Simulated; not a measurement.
**HfS$_{2}$: density, localisation and related maps**

```
Hf S
1.0
     3.57346    0.00000    0.00000
    -1.78673    3.09471    0.00000
     0.00000    0.00000    5.66877
Hf S
1 2
Direct
  0.00000 0.00000 0.00000
  0.66667 0.33333 0.74652
  0.33333 0.66667 0.25348
```

Space group P-3m1; a structure from a database of computed crystals, not necessarily the ambient phase; changed on purpose from its base cell (in-plane strain +0.005, out-of-plane length and atoms relaxed by PAW).

Method: DFT, LDA, PAW with the program's default frozen-core files, scalar-relativistic; relaxation of cell and atoms.

Core electrons are frozen (PAW), and the valence fields are smoothed inside the atomic spheres.

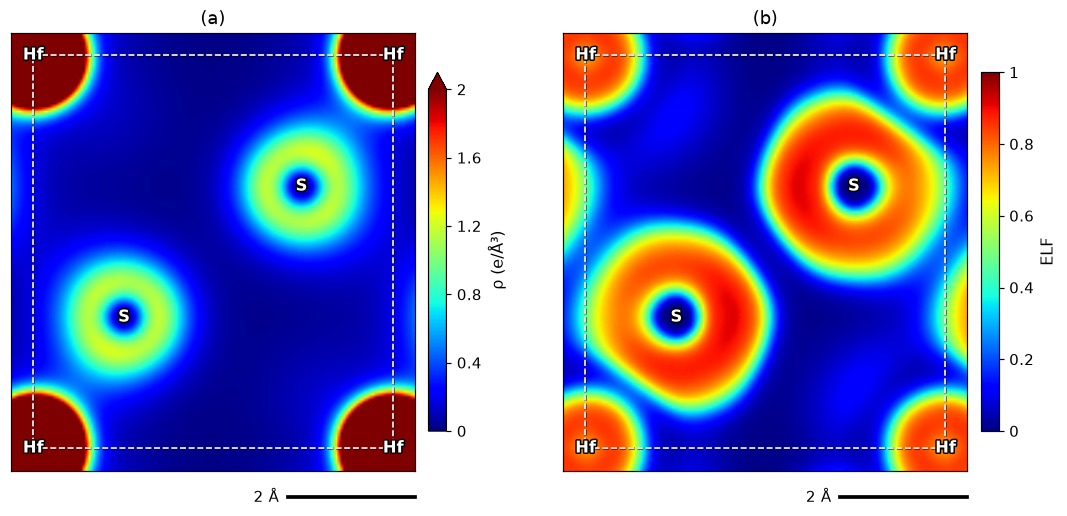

Figure 1. (a) valence charge density (pseudo); (b) ELF on the (110) plane of the conventional cell.

Q: Read the bonding off the picture.

A: The plane passes through Hf and S nuclei. Hf–S (2.51 Å): ρ is about 0.48 e/Å³ halfway; the ELF peaks at about 0.85 in the valence shell of S, 0.8 Å from its nucleus, and is about 0.40 at the midpoint. Between the atoms the lowest density in this plane is 0.01 e/Å³. The features right at Hf lie inside the PAW spheres, where the map follows smoothed inner orbitals and isn't to be read closely.

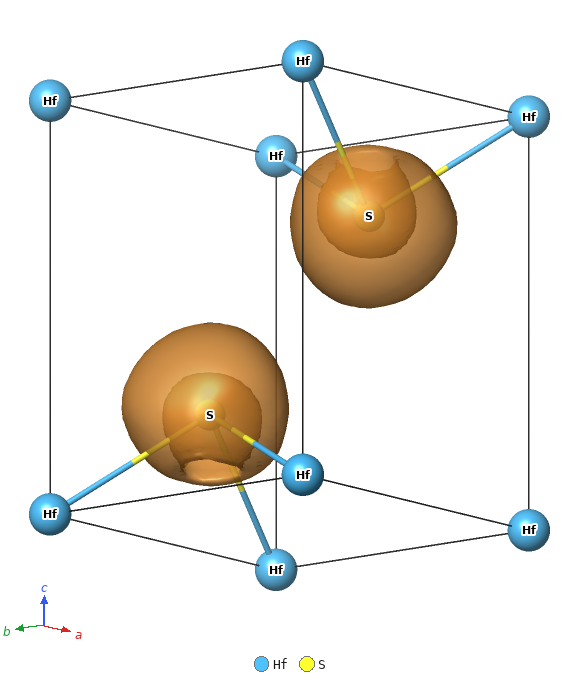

Figure 2. Isosurface of the electron localisation function at 0.8 (orange), seen at an oblique angle. Only the valence region is drawn (cores and ρ < 0.01 e/Å³ removed). Sticks mark near contacts.

Q: Where are the electrons localised?

A: The surface consists of two regions wrapped around S (the valence shell of each), counted in one cell of 3 atoms. Regions shared between cells count once.

Q: Does the calculation make it a metal, or give it a gap?

A: It is gapped, with a Kohn–Sham gap of 0.60 eV on the k-point mesh, an upper bound to the gap of this method.

Time and hardware: the LDA relaxation behind this (3 atoms in its input) took 6.4 s of wall time on one thread of Arm Neoverse V2, with a peak memory of 0.34 GiB. Command: `dft run input.yaml --threads 1 --pin off --max-ram 3072MiB --backend cpu --events-out ev --progress --plain --runs-dir out`. The host was shared, so the time is rough. The program was a development build.
